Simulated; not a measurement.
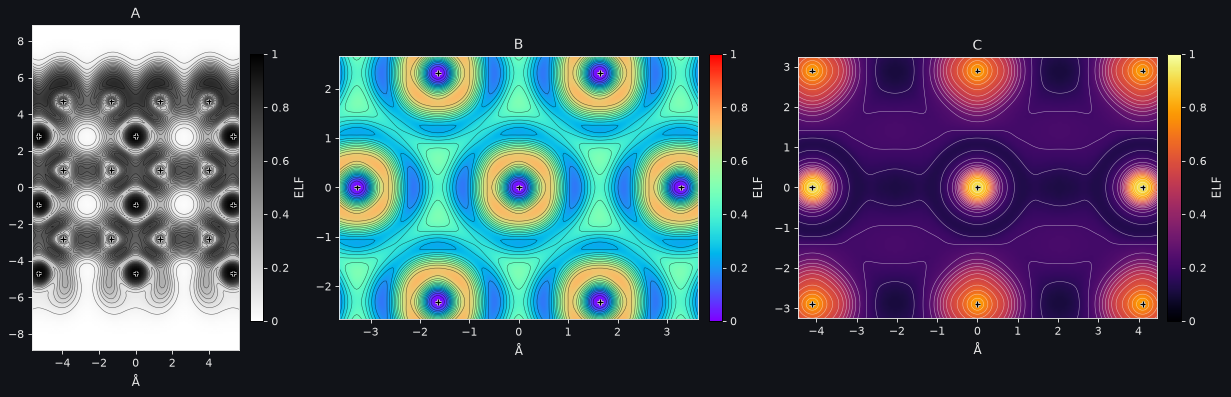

The electron localisation function of 3 systems, each on a plane through atoms (crosses mark nuclei in the plane).

Theory: DFT PBEsol, scalar-relativistic, plane waves, PAW.

System 1: Ta, the (001) plane of the conventional cell. Space group Cmme; not relaxed (largest force 0.6 eV/Å); computed pressure about −8 GPa in this cell.

```
Ta
1.0
     3.28052    0.00000    0.00000
     0.00000    3.28052   -3.28052
     0.00000    7.62170    7.62170
Ta
8
Cartesian
  1.6403 7.0913 5.4511
  0.0000 8.7316 3.8108
  1.6403 3.8109 -1.1099
  0.0000 2.1706 0.5304
  1.6403 3.8109 2.1706
  0.0000 5.4511 0.5304
  1.6403 7.0913 2.1706
  0.0000 5.4511 3.8108
```

System 2: CoSi2 (slab), the (100) plane of the calculation cell, a cut from vacuum to vacuum. Not relaxed (largest force component 0.4 eV/Å); computed without spin polarisation.

```yaml
crystal:
  lattice:
    - [3.75651, 0.00000, 0.00000]
    - [0.00000, 5.31251, 0.00000]
    - [0.00000, 0.00000, 24.39128]
  atoms:
    - { symbol: Co, position: [0.50000, 0.50000, 0.30749] }
    - { symbol: Si, position: [0.00000, 0.75000, 0.30749] }
    - { symbol: Si, position: [0.00000, 0.25000, 0.30749] }
    - { symbol: Co, position: [0.00000, 0.00000, 0.38449] }
    - { symbol: Si, position: [0.50000, 0.25000, 0.38449] }
    - { symbol: Si, position: [0.50000, 0.75000, 0.38449] }
    - { symbol: Co, position: [0.50000, 0.50000, 0.46150] }
    - { symbol: Si, position: [0.00000, 0.75000, 0.46150] }
    - { symbol: Si, position: [0.00000, 0.25000, 0.46150] }
    - { symbol: Co, position: [0.00000, 0.00000, 0.53850] }
    - { symbol: Si, position: [0.50000, 0.25000, 0.53850] }
    - { symbol: Si, position: [0.50000, 0.75000, 0.53850] }
    - { symbol: Co, position: [0.50000, 0.50000, 0.61551] }
    - { symbol: Si, position: [0.00000, 0.75000, 0.61551] }
    - { symbol: Si, position: [0.00000, 0.25000, 0.61551] }
    - { symbol: Co, position: [0.00000, 0.00000, 0.69251] }
    - { symbol: Si, position: [0.50000, 0.25000, 0.69251] }
    - { symbol: Si, position: [0.50000, 0.75000, 0.69251] }
```

System 3: CuAu3, the (110) plane of the conventional cell. Space group Pm-3m; changed on purpose from its base cell (volume × 1.10); computed pressure about −12 GPa in this cell; computed without spin polarisation.

```yaml
crystal:
  lattice:
    - [4.10254, 0.00000, 0.00000]
    - [0.00000, 4.10254, 0.00000]
    - [0.00000, 0.00000, 4.10254]
  atoms:
    - { symbol: Cu, position: [0.00000, 0.00000, 0.00000] }
    - { symbol: Au, position: [0.00000, 0.50000, 0.50000] }
    - { symbol: Au, position: [0.50000, 0.00000, 0.50000] }
    - { symbol: Au, position: [0.50000, 0.50000, 0.00000] }
```

**Which map belongs to which system?**

Panel A is system 2, CoSi2: the plane holds Co and Si. Co–Si (2.30 Å): the ELF peaks at about 0.70 in the valence shell of Si, 0.9 Å from its nucleus, and is about 0.50 at the midpoint. Panel B is system 1, Ta: the plane holds Ta. Ta–Ta (2.84 Å): the ELF is about 0.35 at the midpoint. Panel C is system 3, CuAu3: the plane holds Cu and Au. Cu–Au (2.90 Å): the ELF is about 0.20 at the midpoint; no localised pair shows between them.

Cost: 3 timed runs behind this (PBEsol single point; inputs of 4 to 18 atoms) took 11 s to 1.9 min of wall time each, on 1 to 2 threads of Arm Neoverse V1 or Arm Neoverse V2. Launch command of the longest: `dft run input.yaml --threads 2 --pin off --max-ram 5120MiB --backend cpu --events-out ev --progress --plain --runs-dir out`. The hosts were shared with other jobs. The program was a development build.
